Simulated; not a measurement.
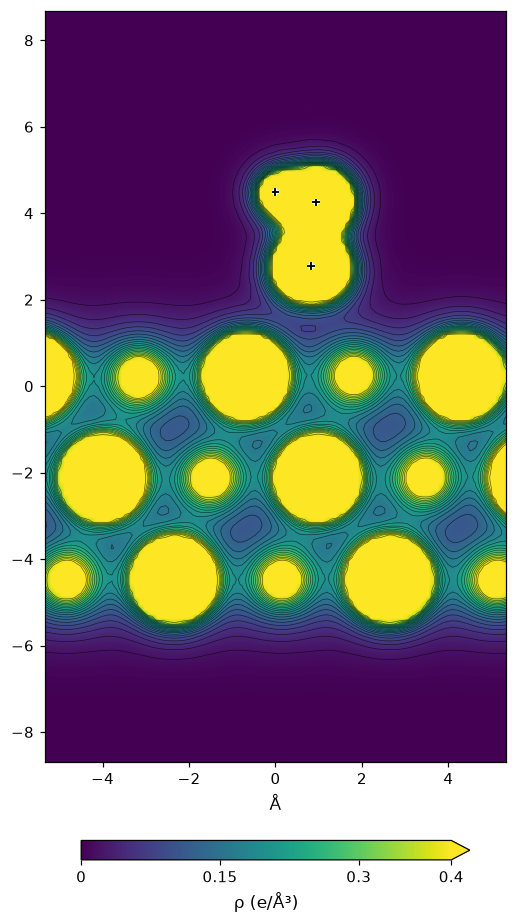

The valence electron density on a plane through atoms (crosses mark nuclei in the plane).

Level of theory: DFT PBE+D3(BJ), scalar-relativistic, plane waves, PAW.

Candidates:
A. TaC (slab), a = 6.29 Å, b = 6.29 Å, c = 20.44 Å, α = 90.00°, β = 90.00°, γ = 90.00°. Relaxed with some atoms held in place (force components of up to 1.9 eV/Å remain on those).
B. Ag6HO (slab), a = 5.76 Å, b = 5.76 Å, c = 24.39 Å, α = 90.00°, β = 90.00°, γ = 120.00°. 

> Which candidate gave the map?

Candidate B: Ag6HO on the (110) plane of the calculation cell, a cut from vacuum to vacuum, which holds O and H. O–H (0.98 Å): ρ is about 3.8 e/Å³ halfway. O–O (1.48 Å): the density is about 1.7 e/Å³ at the midpoint.

Run times: of two timed runs behind this, the shorter took 29 s of wall time and the longer 48 s, on 4 threads of Arm Neoverse V1 or Intel Xeon Platinum 8488C (Sapphire Rapids). Shared hosts; development build.
